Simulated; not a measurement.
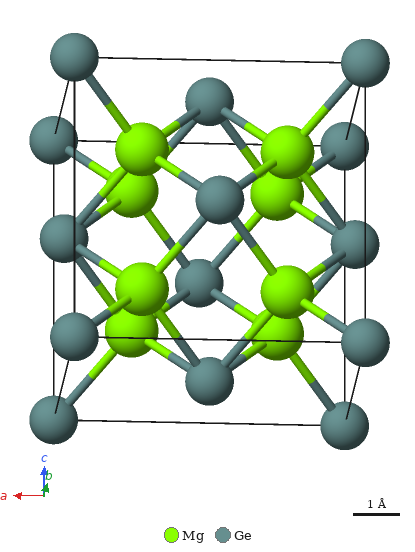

This is a symmetric starting cell of Mg2Ge. The picture is a ball-and-stick view of the conventional cell (4 times the calculation's cell), seen from a free direction. Lengths and directions refer to the drawn axes.

Computed with DFT PBEsol, scalar-relativistic, plane waves, PAW. (plane-wave cutoff 420 eV; k-point mesh 10 × 10 × 10; occupations gaussian; smearing width 0.05 eV; no spin polarisation)

Now this is done to it. All lengths are scaled by +1.5 % (volume +4.7 %), the atoms keeping their fractional coordinates. No relaxation follows. The starting cell wasn't computed here and needn't be at equilibrium, so the pressure needn't be due to the change alone.

Input file:
```yaml
crystal:
  lattice:
    - [0.0, 3.2377917, 3.2377917]
    - [3.2377917, 0.0, 3.2377917]
    - [3.2377917, 3.2377917, 0.0]
  atoms:
    - { symbol: Mg, position: [0.25, 0.25, 0.25] }
    - { symbol: Mg, position: [0.75, 0.75, 0.75] }
    - { symbol: Ge, position: [0.0, 0.0, 0.0] }
basis:
  ecutwfc: 420
kpoints:
  mp_grid: { grid: [10, 10, 10] }
hamiltonian:
  xc: pbesol
scf:
  occupations: { method: gaussian, width: 0.05 }
output:
  forces: true
  stress: true
  eigenvalues: true
```

Command:
```bash
dft run input.yaml --threads 1 --pin off --max-ram 1331MiB --backend cpu --events-out ev --progress --plain --runs-dir out
```

### What is the effect?

Near-neighbour distances before and after: Ge–Mg 2.762 → 2.804 Å. The space group stays Fm-3m (No. 225). The pressure is −2.5 GPa (not all of it need come from the change, since the unchanged cell can be under pressure at this level too). All forces vanish by symmetry.

Drawn alike, the variant:

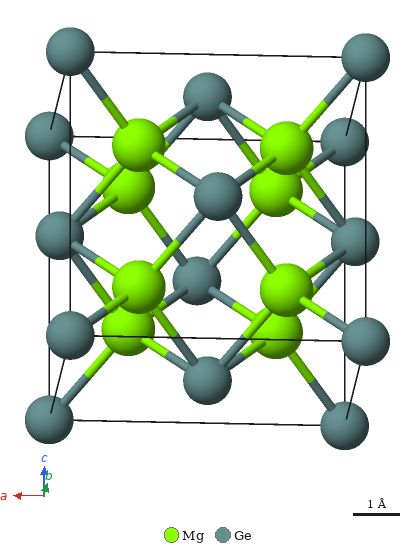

The PBEsol single point behind this (3 atoms in its input) took 11 s of wall time on one thread (processor not recorded). The program was a development build.
